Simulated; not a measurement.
# LiNbO$_{2}$: what the fields show

```xyz
8
Lattice="2.9202 0.0000 0.0000 0.0000 0.0000 -10.5301 -1.4601 2.5290 0.0000" Properties=species:S:1:pos:R:3 pbc="T T T"
Li    0.0000    0.0000    0.0000
Li    0.0000    0.0000   -5.2650
Nb   -0.4000    1.4193   -2.6325
Nb    1.8601    1.1097   -7.8976
O     0.3737    1.9351   -9.2267
O     1.0864    0.5938   -3.9616
O     0.3737    1.9351   -6.5685
O     1.0864    0.5938   -1.3034
```

Space group P2₁/m; not relaxed (largest force 0.7 eV/Å); computed pressure about 4 GPa in this cell; PAW files of the earlier set (soft_1).

Theory: DFT PBE, scalar-relativistic, plane waves, PAW.

Core electrons are frozen (PAW), and the valence fields are smoothed inside the atomic spheres.

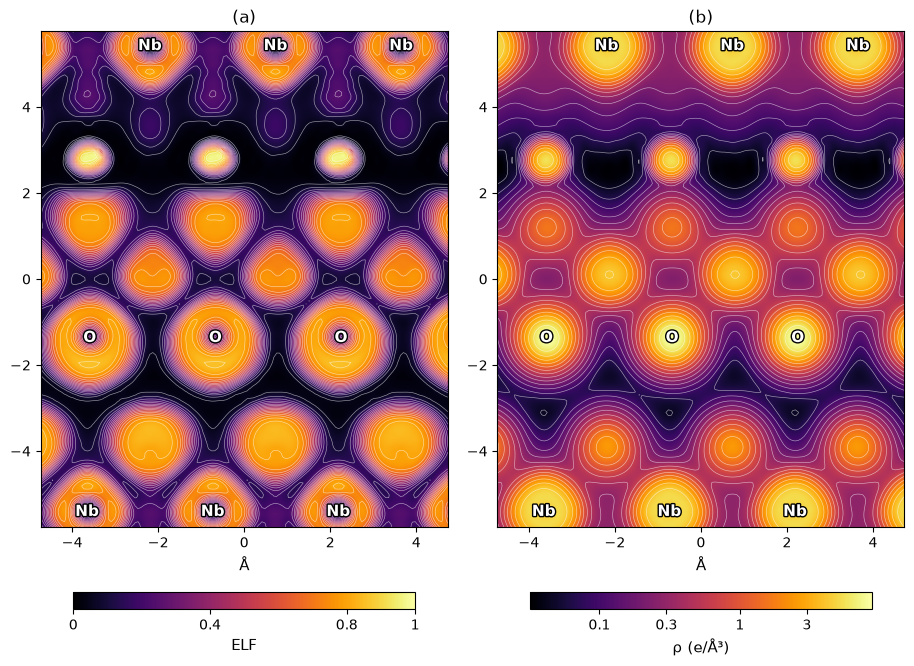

Figure 1. (a) ELF; (b) valence electron density on the (11̄0) plane of the conventional cell.

### What does the map show?

- The section cuts through Nb and O sites.
- Atoms just off the plane (Li, 0.3 Å away, Nb, 0.5 Å away and O, 0.5 Å away) can leave unmarked features too.
- Nb–Nb (2.92 Å): the density is about 0.28 e/Å³ at the midpoint; the ELF is about 0.25 at the midpoint: no shared electron pair shows on this line.
- Between the atoms the lowest density in this plane is 0.03 e/Å³.
- The features right at Nb lie inside the PAW spheres, where the map follows smoothed inner orbitals and isn't to be read closely.

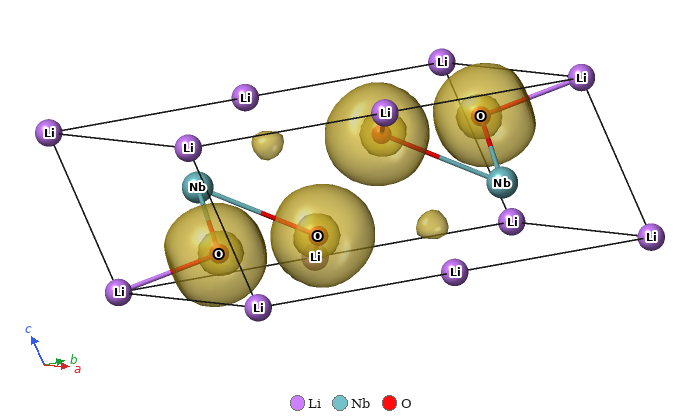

Figure 2. Isosurface of the ELF at 0.7 (yellow), seen at an oblique angle. Core shells and regions of very low density are left out. Sticks mark near contacts.

### Describe the localisation domains.

The ELF exceeds this value in four regions wrapped around O (the valence shell of each) and two pockets between the atoms, centred on no nucleus (multi-centre or interstitial), counted in one cell of 8 atoms. Any copies at cell faces, edges or corners count once. Profiles from the grid: Li–O (1.80 Å): the ELF peaks at about 0.85 in the valence shell of O, 0.6 Å from its nucleus, and falls to about 0.05 next to Li: an ionic contact with no shared pair. Nb–O (2.12 Å): the ELF peaks at about 0.80 in the valence shell of O, 0.6 Å from its nucleus, and drops to about 0.20 between the two atoms: no shared electron pair shows on this line.

### Does the calculation make it a metal, or give it a gap?

It is gapped, with a Kohn–Sham gap of 1.5 eV at the computed k-points (the band edges may lie off the mesh, which would make the gap smaller).

Time and hardware: a run of the PBE single point behind this (8 atoms in its input) took 54 s (wall time) on 2 threads of Arm Neoverse N1, with a peak memory of 0.79 GiB. The command was `dft run input.yaml --threads 2 --pin off --max-ram 4096MiB --backend cpu --events-out ev --progress --plain --runs-dir out`. The host was shared, so the time is rough. The program was a development build.
